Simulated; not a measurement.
# InTe: electron–phonon coupling, part 2 of 2

The task, for InTe: tighten the relaxation for response calculations and compute electron–phonon coupling and what follows from it.

DFT PBE, scalar-relativistic, plane waves, PAW.

## Step 3: Phonons and their coupling to the electrons

Contents of input.yaml:

```yaml
crystal:
  lattice:
    - [0.0, 3.1474203032, 3.1474203032]
    - [3.1474203032, 0.0, 3.1474203032]
    - [3.1474203032, 3.1474203032, 0.0]
  atoms:
    - { symbol: In, position: [0.0, 0.0, 0.0] }
    - { symbol: Te, position: [0.5, 0.5, 0.5] }
basis:
  ecutwfc: 420
kpoints:
  mp_grid: { grid: [12, 12, 12] }
hamiltonian:
  xc: pbe
scf:
  occupations: { method: fermi_dirac, width: 0.15 }
output:
  eigenvalues: true
phonons:
  method: dfpt
  eigenvectors: true
  qmesh: [4, 4, 4]
  temperatures: { t_max: 1000, t_step: 25 }
  qpath:
    path:
      - [[0.0, 0.0, 0.0], [0.5, 0.0, 0.5], [0.625, 0.25, 0.625]]
      - [[0.375, 0.375, 0.75], [0.0, 0.0, 0.0], [0.5, 0.5, 0.5], [0.5, 0.25, 0.75], [0.5, 0.0, 0.5]]
    npoints: 8
  electrical_resistivity: { temperatures: [100, 200, 300, 500] }
  superconductivity: {}
```

On the command line:

```
> dft run input.yaml --threads 4 --pin off --max-ram 10240MiB --backend cpu --events-out ev --progress --plain --runs-dir out
```

Log:

```text
Warning: RAYON_NUM_THREADS=4 ignored (pool sized by the plan → 4); use --threads N
Engine: dft, x86_64-unknown-linux-gnu
Pseudopotentials: kind: paw
Pseudopotential: In, paw, valence charge 13, recommended cutoff 420 eV (normal), In.paw
Pseudopotential: Te, paw, valence charge 16, recommended cutoff 420 eV (normal), Te.paw
Functional definition: PBE
  parameter kappa = 0.804
  parameter beta = 0.06672455060314922
  exchange = pbe_x(kappa = kappa, mu = beta*pi^2/3)
  correlation = pbe_c(beta = beta)
Crystal: 2 atoms, lattice volume = 62.358 Å³
Basis set: ecut = 420 eV, 1243 PW (Γ), exchange–correlation on 60×60×60 points (8 copies of the dense FFT grid, shifted against one another)
Bands: 19, of which v1, the nominal top of the filled ones, is band 15 counted from 1 (14 counted from 0)
Symmetry: 48 space group operations
k-points: 72 of 1728
Non-local potential: In, projectors of the file, l = 0: 2, l = 1: 2, l = 2: 2, l = 3: 2
Non-local potential: Te, projectors of the file, l = 0: 2, l = 1: 2, l = 2: 2, l = 3: 2
PAW form: soft (Blöchl's): semilocal exchange-correlation on the pseudo side does not see the compensation charge
PAW one-centre angular grid: In, 590 points (default); XC on 64 Gauss nodes
PAW one-centre angular grid: Te, 590 points (default); XC on 64 Gauss nodes
Initial density: superposition of atomic densities (neutral atoms: chi_scale 0, normalization atom), corrected by the library's trained network
Initial wavefunctions: pseudopotential atomic-orbital guess
Functional: x = pbe(κ = 0.804, μ = 0.2195149727645171), c = pbe(β = 0.06672455060314922)
SCF iter   1: F=—  HF=-12578.430403 eV  |F-HF|=—  |Δ(HF+E_count)|=         —  Δρ=1.09e-3  dr2=1.32e-3  ethr=1.77e-3  ⟨swp⟩=5.8  Hψ=6870  notcnv=0
preconditioner: auto → Kerker (q_TF=auto, 2.401 Å⁻¹)  [metal: Δε(μ)=0.053 eV  Ē_g=14.134 eV  σ=0.150 eV  W_gap=0.09  n_scr=14 (ndim 8)  ℏωp=20.5 eV  f_vac=0.012  D(μ)=0.92/eV (n_scr^D=0)]
SCF iter   2: F=—  HF=-12578.428817 eV  |F-HF|=—  |Δ(HF+E_count)|=   1.59e-3  Δρ=7.78e-4  dr2=7.17e-4  ethr=4.57e-6  ⟨swp⟩=2.6  Hψ=3147  notcnv=0
SCF iter   3: F=—  HF=-12578.428745 eV  |F-HF|=—  |Δ(HF+E_count)|=   7.27e-5  Δρ=3.22e-4  dr2=7.38e-5  ethr=2.47e-6  ⟨swp⟩=2.9  Hψ=2275  notcnv=0
SCF iter   4: F=—  HF=-12578.428744 eV  |F-HF|=—  |Δ(HF+E_count)|=   5.28e-7  Δρ=2.28e-4  dr2=2.00e-5  ethr=2.55e-7  ⟨swp⟩=2.0  Hψ=1669  notcnv=0
SCF iter   5: F=—  HF=-12578.428738 eV  |F-HF|=—  |Δ(HF+E_count)|=   6.13e-6  Δρ=2.93e-5  dr2=7.68e-7  ethr=6.89e-8  ⟨swp⟩=2.0  Hψ=2360  notcnv=0
SCF iter   6: F=—  HF=-12578.428736 eV  |F-HF|=—  |Δ(HF+E_count)|=   1.88e-6  Δρ=3.18e-5  dr2=5.47e-7  ethr=2.65e-9  ⟨swp⟩=3.0  Hψ=2527  notcnv=0
SCF iter   7: F=—  HF=-12578.428736 eV  |F-HF|=—  |Δ(HF+E_count)|=   1.77e-7  Δρ=5.42e-6  dr2=2.00e-8  ethr=1.89e-9  ⟨swp⟩=2.1  Hψ=2117  notcnv=0
SCF iter   8: F=—  HF=-12578.428736 eV  |F-HF|=—  |Δ(HF+E_count)|=   3.56e-9  Δρ=1.33e-6  dr2=1.08e-9  ethr=6.89e-11  ⟨swp⟩=2.0  Hψ=2043  notcnv=0
SCF iter   9: F=-12578.428736 eV  HF=-12578.428736 eV  |F-HF|=5.46e-12  |Δ(HF+E_count)|=  5.46e-12  Δρ=7.40e-8  dr2=2.79e-12  ethr=1.00e-12  ⟨swp⟩=5.1  Hψ=7530  notcnv=0
SCF 1 converged in 9 iterations: F = -12578.428736 eV  dr2 = 2.79e-12
phonons: the bands overlap, so this run is a metal and interpolates without the dipole-dipole term. If the crystal is really an insulator or semiconductor, its LO-TO splitting is missing
NSCF: frozen V_eff on 72 k-points
NSCF: frozen V_eff on 163 k-points
DFPT response loops at q = (0, 0, 0) (fractional): preconditioner auto → Kerker (q_TF=auto, 2.401 Å⁻¹) (partly filled bands, converged f_vac=0.012); β = 1.00, the filter's whole step (`scf.mixing.beta` (0.50) is not read by the response loops under this deck's `scf.mixing.preconditioner`; to damp them name `kerker` or `kerker_dos`, under which they read `scf.mixing.beta`, and type it under 1.00, their step now; both keys bind the ground state too); Broyden in place of MSR1
NSCF: frozen V_eff on 1872 k-points
DFPT response loops at q = (0, 0, 0.25) (fractional): mixed as the last ones told, above
NSCF: frozen V_eff on 952 k-points
DFPT response loops at q = (0, 0, -0.5) (fractional): mixed as the last ones told, above
NSCF: frozen V_eff on 1020 k-points
DFPT response loops at q = (0, 0.25, 0.25) (fractional): mixed as the last ones told, above
NSCF: frozen V_eff on 3456 k-points
DFPT response loops at q = (0, 0.25, -0.5) (fractional): mixed as the last ones told, above
NSCF: frozen V_eff on 1872 k-points
DFPT response loops at q = (0, 0.25, -0.25) (fractional): mixed as the last ones told, above
NSCF: frozen V_eff on 560 k-points
DFPT response loops at q = (0, -0.5, -0.5) (fractional): mixed as the last ones told, above
NSCF: frozen V_eff on 1020 k-points
DFPT response loops at q = (0.25, -0.5, -0.25) (fractional): mixed as the last ones told, above
SCF iter   1: F=—  HF=-12578.430403 eV  |F-HF|=—  |Δ(HF+E_count)|=         —  Δρ=1.09e-3  dr2=1.32e-3  ethr=1.77e-3  ⟨swp⟩=5.8  Hψ=6870  notcnv=0
SCF iter   2: F=—  HF=-12578.428817 eV  |F-HF|=—  |Δ(HF+E_count)|=   1.59e-3  Δρ=7.78e-4  dr2=7.17e-4  ethr=4.57e-6  ⟨swp⟩=2.6  Hψ=3147  notcnv=0
SCF iter   3: F=—  HF=-12578.428745 eV  |F-HF|=—  |Δ(HF+E_count)|=   7.27e-5  Δρ=3.22e-4  dr2=7.38e-5  ethr=2.47e-6  ⟨swp⟩=2.9  Hψ=2275  notcnv=0
SCF iter   4: F=—  HF=-12578.428744 eV  |F-HF|=—  |Δ(HF+E_count)|=   5.28e-7  Δρ=2.28e-4  dr2=2.00e-5  ethr=2.55e-7  ⟨swp⟩=2.0  Hψ=1669  notcnv=0
SCF iter   5: F=—  HF=-12578.428738 eV  |F-HF|=—  |Δ(HF+E_count)|=   6.13e-6  Δρ=2.93e-5  dr2=7.68e-7  ethr=6.89e-8  ⟨swp⟩=2.0  Hψ=2360  notcnv=0
SCF iter   6: F=—  HF=-12578.428736 eV  |F-HF|=—  |Δ(HF+E_count)|=   1.88e-6  Δρ=3.18e-5  dr2=5.47e-7  ethr=2.65e-9  ⟨swp⟩=3.0  Hψ=2527  notcnv=0
SCF iter   7: F=—  HF=-12578.428736 eV  |F-HF|=—  |Δ(HF+E_count)|=   1.77e-7  Δρ=5.42e-6  dr2=2.00e-8  ethr=1.89e-9  ⟨swp⟩=2.1  Hψ=2117  notcnv=0
SCF iter   8: F=—  HF=-12578.428736 eV  |F-HF|=—  |Δ(HF+E_count)|=   3.56e-9  Δρ=1.33e-6  dr2=1.08e-9  ethr=6.89e-11  ⟨swp⟩=2.0  Hψ=2043  notcnv=0
SCF iter   9: F=-12578.428736 eV  HF=-12578.428736 eV  |F-HF|=5.46e-12  |Δ(HF+E_count)|=  5.46e-12  Δρ=7.40e-8  dr2=2.79e-12  ethr=1.00e-12  ⟨swp⟩=2.0  Hψ=4726  notcnv=0
SCF 2 converged in 9 iterations: F = -12578.428736 eV  dr2 = 2.79e-12
NSCF: frozen V_eff on 72 k-points
NSCF: frozen V_eff on 145 k-points
NSCF: frozen V_eff on 145 k-points
SCF converged after 9 iterations
Free energy (F): -12578.428736 eV
Harris-Foulkes:  -12578.428736 eV  (|F-HF|=5.46e-12)
Internal energy: -12578.361552 eV  (E = F + TS)
E sigma→0 (E₀):  -12578.395144 eV
Entropy (-TS):   -0.067184 eV (-33.592 meV/atom)
Fermi energy:    8.857750 eV
--- Per-component energies (eV) ---
  E_band       = -300.656145
  E_kinetic    = 421.180447
  E_local      = -2412.981029  (includes V_loc(G=0)·N_el)
  E_nonlocal   = 56.562820
  E_hartree    = 1259.129741
  E_xc         = -339.558110
  E_vxc        = -203.194371  (∫ρ·V_xc dr)
  E_paw        = -8815.489853  (= ΣΔE_a)
  E_vpaw       = -680.483321  (= ΣTr[D̂ρ^β])
  E_aug_tail   = -0.000164  (compensation charges beyond the density's cutoff)
  E_ewald      = -2747.205402
  E_smearing   = -0.067184  (= −TS)
  E_closure    = 0.000000  (closes the sum)
  Σ components = -12578.428736   (vs F -12578.428736, Δ=0.00e0)
--- Band table (eV; the first three rows and the last of 72) ---
  k-point 0: bands = ["-27.9595", "-27.9595", "-27.9577", "-27.9577", "-27.9577", "-5.6893", "-5.6893", "-5.6724", "-5.6724", "-5.6724", "-3.2606", "6.4630", "7.4208", "7.4208", "7.4208", "14.1006", "14.1006", "14.1006", "14.5594"]
  k-point 1: bands = ["-27.9595", "-27.9595", "-27.9577", "-27.9577", "-27.9577", "-5.6907", "-5.6907", "-5.6723", "-5.6712", "-5.6712", "-3.2091", "5.8065", "7.4282", "7.4282", "8.0111", "13.5551", "13.6550", "13.6550", "14.6300"]
  k-point 2: bands = ["-27.9594", "-27.9594", "-27.9577", "-27.9576", "-27.9576", "-5.6949", "-5.6949", "-5.6722", "-5.6676", "-5.6676", "-3.0603", "4.8344", "7.4527", "7.4527", "8.7764", "12.7497", "12.8751", "12.8751", "14.6684"]
  k-point 71: bands = ["-27.9596", "-27.9590", "-27.9573", "-27.9573", "-27.9565", "-5.7926", "-5.6957", "-5.6641", "-5.6641", "-5.6393", "-1.7670", "3.6999", "4.8618", "4.8618", "9.1579", "11.4955", "14.2362", "14.2362", "16.7251"]
--- Phonons (Γ-DFPT): 2 representative perturbations + reference (Σ response iterations 9) ---
  ASR residual: 1.121e-4 → 0.000e0 eV/Å²; symmetrization residual: 6.027e-7 eV/Å²
  ASR residual per site (eV/Å²): 2.11e-5 1.12e-4
  Γ frequencies (cm⁻¹): 0.00 0.00 0.00 75.13 75.13 75.13
--- Phonons (arbitrary-q DFPT): 8 irreducible q on the 4×4×4 mesh ---
  q = [0.0000, 0.0000, 0.0000] (star 1, of the zone-centre solve; hermiticity 9.61e-7, symmetrization 1.51e-10): 0.00 0.00 0.00 75.13 75.13 75.13
  q = [0.0000, 0.0000, 0.2500] (star 8, 2 solved perturbations on 936 of 1728 k-point pairs; hermiticity 6.85e-7, symmetrization 7.69e-12): 40.76 40.76 47.00 85.98 85.98 86.82
  q = [0.0000, 0.0000, -0.5000] (star 4, 2 solved perturbations on 476 of 1728 k-point pairs; hermiticity 4.71e-13, symmetrization 1.18e-12): 73.64 73.64 74.08 81.80 81.80 112.93
  q = [0.0000, 0.2500, 0.2500] (star 6, 4 solved perturbations in 1608 linear systems a pass and spin channel, the states on 510 of 1728 k-point pairs; hermiticity 2.67e-7, symmetrization 7.10e-13): 29.15 29.15 81.05 81.05 82.12 91.21
  q = [0.0000, 0.2500, -0.5000] (star 24, 4 solved perturbations in 5328 linear systems a pass and spin channel, the states on 1728 of 1728 k-point pairs; hermiticity 7.68e-7, symmetrization 8.10e-12): 50.42 53.97 69.51 89.50 92.57 99.47
  q = [0.0000, 0.2500, -0.2500] (star 12, 4 solved perturbations in 2892 linear systems a pass and spin channel, the states on 936 of 1728 k-point pairs; hermiticity 5.89e-7, symmetrization 2.62e-12): 40.23 73.24 77.95 84.43 90.02 98.84
  q = [0.0000, -0.5000, -0.5000] (star 3, 4 solved perturbations in 886 linear systems a pass and spin channel, the states on 280 of 1728 k-point pairs; hermiticity 1.49e-7, symmetrization 3.68e-12): 31.62 31.62 44.22 88.67 88.67 107.03
  q = [0.2500, -0.5000, -0.2500] (star 6, 4 solved perturbations in 1544 linear systems a pass and spin channel, the states on 510 of 1728 k-point pairs; hermiticity 2.95e-7, symmetrization 6.67e-12): 41.44 41.44 77.65 84.11 97.70 97.70
  sum rule: each row above includes the acoustic sum rule's correction from the zone centre's row sums; it moved no ω² by more than (0.49 cm⁻¹)²
  mesh force constants: q→R imaginary residual 4.47e-18; ASR residual 1.121e-4 → 0.000e0 eV/Å²; symmetrization residual 3.553e-15 eV/Å²
  interpolated dispersion: 50 rows × 6 modes
  density of states and harmonic sums: on the 20×20×20 q-mesh, interpolated from the force constants of a 4×4×4 supercell (no non-analytic term)
  largest difference from the sums on the solved wave vectors: F 1.52e-2 eV, S 1.92e-5 and C_V 4.01e-6 eV/K
  zero-point energy: 0.027169 eV/cell   skipped modes (ω ≤ 0): 3   left out of the sums: 6.25e-5 of the cell's modes: C_V's classical limit lies that fraction below 3 k_B per atom; for a crystal, a wire or a layer, F and S can be off by more, and a phonons.interpolated_qmesh denser along its periods is the remedy for the sampling
--- Electrical resistivity: potentials and phonons of a 4×4×4 supercell ---
  scattering by harmonic phonons alone, with no dipole-dipole term; scattering by other electrons, impurities, surfaces and spin disorder is left out, and so is spin–orbit coupling
  the resistivity is that of a variational response, whose dependence on the energy is improved iteratively
  at the Fermi level of each mesh (of a tensor a third of its trace):
           mesh   spin    states/(eV spin)  plasma energy (eV)         λ      λ_tr    ħω_log (meV)
       16×16×16                     0.4825              6.2994    0.7845    0.9156           7.833
          8×8×8                     0.4490              5.9103    0.7215    0.8449           7.943
          4×4×4                     0.4086              4.9920    0.6619    0.8363           8.427
  resistivity on the deck's mesh, µΩ·cm:
     T (K)       trace/3  mesh converged            xx            yy            zz    lowest order   relaxation time
    100.00      8.4002e0              no      8.4002e0      8.4002e0      8.4002e0        8.5587e0          7.2960e0
    200.00      1.7969e1              no      1.7969e1      1.7969e1      1.7969e1        1.8235e1          1.5649e1
    300.00      2.7323e1              no      2.7323e1      2.7323e1      2.7323e1        2.7763e1          2.3811e1
    500.00      4.6016e1              no      4.6016e1      4.6016e1      4.6016e1        4.6994e1          4.0131e1
  mean free path at 100 K (of a tensor a third of its trace): 15.7 nm by what each carries, 15.0 by the Fermi surface alone
  Hall coefficient in a weak field at 100 K (a third of the trace): -3.603e-10 m³/C (as a tensor it moves by 2.6 % between the two finest meshes); by each state's relaxation time: -3.679e-10 m³/C; by a constant relaxation time: -3.711e-10 m³/C
  mean free path at 200 K (of a tensor a third of its trace): 7.30 nm by what each carries, 7.00 by the Fermi surface alone
  Hall coefficient in a weak field at 200 K (a third of the trace): -3.586e-10 m³/C (as a tensor it moves by 2.6 % between the two finest meshes); by each state's relaxation time: -3.671e-10 m³/C; by a constant relaxation time: -3.712e-10 m³/C
  mean free path at 300 K (of a tensor a third of its trace): 4.82 nm by what each carries, 4.60 by the Fermi surface alone
  Hall coefficient in a weak field at 300 K (a third of the trace): -3.598e-10 m³/C (as a tensor it moves by 2.7 % between the two finest meshes); by each state's relaxation time: -3.687e-10 m³/C; by a constant relaxation time: -3.719e-10 m³/C
  mean free path at 500 K (of a tensor a third of its trace): 2.89 nm by what each carries, 2.73 by the Fermi surface alone
  Hall coefficient in a weak field at 500 K (a third of the trace): -3.646e-10 m³/C (as a tensor it moves by 2.8 % between the two finest meshes); by each state's relaxation time: -3.743e-10 m³/C; by a constant relaxation time: -3.746e-10 m³/C
  the resistivity times a path that all electrons share, by the Fermi surface of the deck's mesh alone (a third of the trace): 1.257e-15 Ω·m²
  not converged in the mesh (λ; λ_tr; the resistivity at 100 K by 4.61 %; the resistivity at 200 K by 4.63 %; the resistivity at 300 K by 4.47 %; the resistivity at 500 K by 4.08 %): between neighbouring meshes, the two finest first, λ moves by 8.02 % and 8.26 %, λ_tr by 7.72 % and 1.02 % and the resistivity by up to 4.63 % and 40.03 %; an estimate, no bound, puts it up to 3.2e-7 % above the Boltzmann equation's exact value after up to 3 iterations (at most 30 are made, fewer where the estimate is under 1.0e-6 % of each spin channel's own resistivity)
  vibrations of 64 cells: unjudged by the run; compare a larger repeat
  the changes of the potential over all sites missed a rigid shift's by 0.00 % (the site terms' by 0.02 %)
  at the force constants' own smearing the fine mesh and the k-points of their solves give squared frequencies that differ by 1.2 % of the larger at the most, at (0, -0.5, -0.5)
--- Superconductivity: potentials and phonons of a 4×4×4 supercell ---
           mesh         λ    ħω_log (meV)  μ* declared at (meV)
       16×16×16    0.7845           7.833                8.864
          8×8×8    0.7215           7.943                8.900
          4×4×4    0.6619           8.427                9.146
  λ by the species' shares of the modes' patterns: In 0.3670, Te 0.4175
  with the Fermi level up to 14.0 meV (the hardest mode) off, states and modes as they are: density of states 0.4742 to 0.4913 /eV of one spin and cell, λ 0.7725 to 0.7970
  transition temperature on the deck's mesh (K), isotropic and anisotropic, restricted to the Fermi surface (FSR) and over the full bandwidth (FBW), and the last with the density of states resolved in a narrower window:
        μ*   McMillan   Allen–Dynes      iso. FSR      iso. FBW    aniso. FSR    aniso. FBW  narrow window
      0.08      4.660         4.879         4.695         4.696         4.750         4.750          4.750
      0.10      4.090         4.265         4.027         4.027         4.084         4.083          4.084
      0.12      3.545         3.684         3.407         3.407         3.465         3.464          3.465
      0.13      3.282         3.405         3.115         3.116         3.174         3.174          3.174
      0.14      3.027         3.136         2.837         2.837         2.896         2.896          2.896
      0.16      2.541         2.625         2.321         2.322         2.380         2.380          2.380
      0.20      1.679         1.727         1.458         1.458         1.514         1.514          1.514
  isotope coefficients −∂ln Tc/∂ln M under μ* = 0.13, the force constants as they are, of the isotropic transitions restricted to the Fermi surface and over the full bandwidth: In 0.110 and 0.110, Te 0.313 and 0.313
  gaps at the Fermi level over the full bandwidth under μ* = 0.1, 1.021 K: 0.482 to 0.725 meV
  gaps at the Fermi level over the full bandwidth under μ* = 0.13, 0.793 K: 0.355 to 0.561 meV
  gaps at the Fermi level over the full bandwidth under μ* = 0.16, 0.595 K: 0.252 to 0.420 meV
  not converged in the mesh (λ, the transition temperature): between neighbouring meshes, the two finest first, λ moves by 8.02 % and 8.26 % and the anisotropic transition temperature over the full bandwidth at μ* = 0.13 by 18.90 % and 18.35 %; converged means that the two finest part by at most 2.00 % and 5.00 %
  vibrations of 64 cells: unjudged by the run; compare a larger repeat
  the changes of the potential over all sites missed a rigid shift's by 0.00 % (the site terms' by 0.02 %)
  at the force constants' own smearing the fine mesh and the k-points of their solves give squared frequencies that differ by 1.2 % of the larger at the most, at (0, -0.5, -0.5)
```

It took 9.8 min on 4 threads of Intel Xeon Platinum 8488C (Sapphire Rapids), shared host; peak memory 5.7 GiB.

From phbands.tsv, interpolated from the 4×4×4 mesh, the frequencies at the labelled points (cm⁻¹; i: imaginary):

```
point         frequencies
    X  32 32 44 89 89 107
    U  39 52 65 90 92 101
    K  39 52 65 90 92 101
    L  74 74 74 82 82 113
    W   41 41 78 84 98 98
```

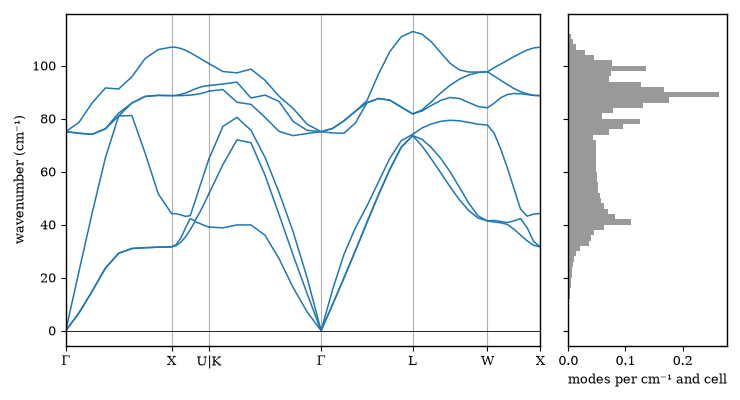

Phonon dispersion and density of states; imaginary frequencies are drawn below zero.

phthermo.tsv, divided by the number of atoms:

```tsv
T (K)	F_vib (meV)	S (k_B)	C_V (k_B)
0	13.6	0.00	0.00
25	13.3	0.41	0.94
50	11.3	1.47	2.08
75	7.1	2.41	2.53
100	1.1	3.17	2.72
125	-6.5	3.79	2.82
150	-15.2	4.31	2.87
175	-25.0	4.75	2.90
200	-35.7	5.14	2.93
225	-47.1	5.49	2.94
250	-59.3	5.80	2.95
275	-72.1	6.08	2.96
300	-85.5	6.34	2.97
325	-99.4	6.58	2.97
350	-113.8	6.80	2.98
375	-128.7	7.00	2.98
400	-143.9	7.19	2.98
425	-159.6	7.38	2.98
450	-175.7	7.55	2.98
475	-192.2	7.71	2.99
500	-208.9	7.86	2.99
525	-226.0	8.01	2.99
550	-243.4	8.15	2.99
575	-261.1	8.28	2.99
600	-279.1	8.41	2.99
625	-297.3	8.53	2.99
650	-315.8	8.65	2.99
675	-334.6	8.76	2.99
700	-353.6	8.87	2.99
725	-372.8	8.97	2.99
750	-392.2	9.07	2.99
775	-411.9	9.17	2.99
800	-431.7	9.27	3.00
825	-451.8	9.36	3.00
850	-472.0	9.45	3.00
875	-492.5	9.54	3.00
900	-513.1	9.62	3.00
925	-533.9	9.70	3.00
950	-554.9	9.78	3.00
975	-576.1	9.86	3.00
1000	-597.4	9.94	3.00
```

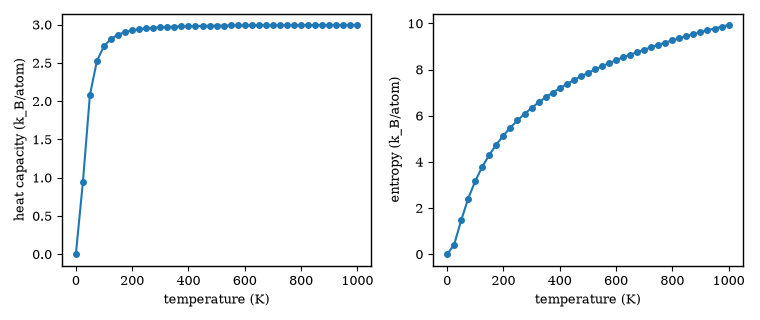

Harmonic heat capacity and entropy; the classical limit of the heat capacity is 3 k_B.

Phonon-limited resistivity from the Boltzmann equation on a 16×16×16 mesh (μΩ·cm):

```tsv
T (K)	ρxx	ρyy	ρzz
100	8.4	8.4	8.4
200	18	18	18
300	27.3	27.3	27.3
500	46	46	46
```

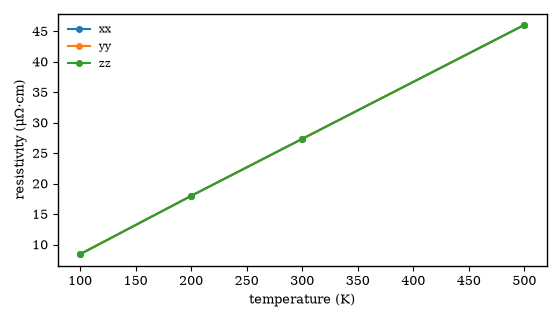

Resistivity against temperature.

Superconducting T_c against the Coulomb pseudopotential μ*, which is an input and isn't computed:

```tsv
μ*	Allen–Dynes (K)	anisotropic Eliashberg (K)
0.08	4.88	4.75
0.10	4.27	4.08
0.12	3.68	3.46
0.13	3.41	3.17
0.14	3.14	2.90
0.16	2.63	2.38
0.20	1.73	1.51
```

## Step 4: Results

The summary covers parts 1 to 2.

| quantity | value |
| --- | --- |
| highest frequency on the q mesh | 113 cm⁻¹ |
| zero-point energy | 13.6 meV/atom |
| S and C_V at 300 K | 6.34 and 2.97 k_B/atom |
| resistivity at 300 K | 27 μΩ·cm |
| coupling constant λ | 0.78 |
| T_c by Allen–Dynes at μ* = 0.10 | 4.27 K |

**Reading.** No mode on the 4×4×4 mesh is imaginary. At 300 K the heat capacity has reached 99 % of the Dulong–Petit value, so most modes are already excited. The electron–phonon coupling λ = 0.78 is moderate. The run reports that the fine mesh isn't converged, so these figures are loose. Spin-orbit coupling is left out for Te. For a metal these values are sensitive to the k mesh.
